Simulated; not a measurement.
System: Ti, space group Fm-3m (No. 225).

Starting cell:
```xyz
2
Lattice="2.0552 2.0552 0.0000 -2.0552 2.0552 0.0000 0.0000 0.0000 4.1103" Properties=species:S:1:pos:R:3 pbc="T T T"
Ti    0.0000    0.0000    0.0000
Ti    0.0000    2.0552    2.0552
```

One of the inputs:
```
crystal:
  lattice:
    - [2.0551516152, 2.0551516152, 0.0]
    - [-2.0551516152, 2.0551516152, 0.0]
    - [0.0, 0.0, 4.1103032304]
  atoms:
    - { symbol: Ti, position: [0.0, 0.0, 0.0] }
    - { symbol: Ti, position: [0.5, 0.5, 0.5] }
basis:
  ecutwfc: 500
kpoints:
  mp_grid: { grid: [18, 18, 12] }
hamiltonian:
  xc: r2scan
scf:
  occupations: { method: gaussian, width: 0.1 }
output:
  forces: true
  stress: true
  eigenvalues: true
```

Command:
```bash
dft run input.yaml --threads 1 --pin off --max-ram 2560MiB --backend cpu --events-out ev --progress --plain --runs-dir out
```

Computed with an electronic-structure code: energy, stress and cell of a relaxed crystal along a series of strains, atoms and what the cell freedom names relaxed within the symmetry; stress is positive in compression; plane waves with PAW datasets, Γ-centred k mesh; energies extrapolated to zero smearing. Level: r2SCAN, no spin polarisation.

wave cutoff 500 eV; k mesh 18×18×12; occupations Gaussian; smearing width 0.1 eV; strain kind stretch along c with a and b held; cell freedom cell held, only c stretched.

What does the calculation give for the energy change and stress zz against strain? The strain takes the values −6, −4, −2, 0, 2, 4, 6 %.

The energy rises on both sides of the starting structure, which is therefore a minimum along this path. The energy change is 28.60 meV/atom at strain −6 % and 25.16 meV/atom at 6 %; the lowest computed point is at strain 0 % (0.00 meV/atom). The stress zz falls from 8.94 GPa at strain −6 % to −7.34 GPa at 6 %, and changes sign near 0 %. The solid is metallic at every point.

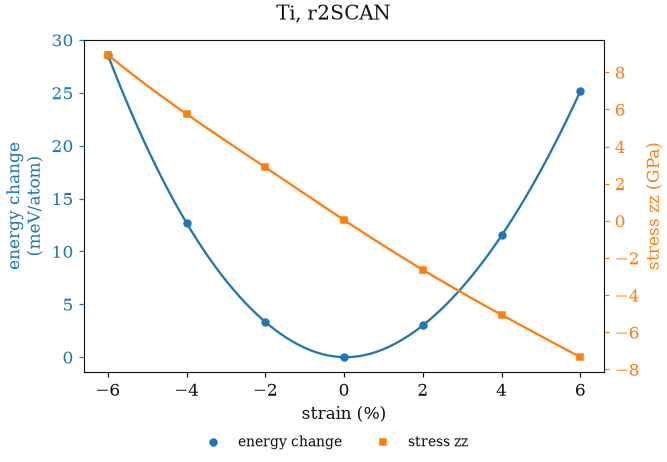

Run times: 7 timed runs behind this (r2SCAN single point; inputs of 2 atoms) needed 11 to 59 s of wall time each (median 45 s), on one thread of AMD EPYC (Zen 3) or Intel Xeon 6975P-C (Granite Rapids). The hosts were shared, so the times are rough. The program was a development build.
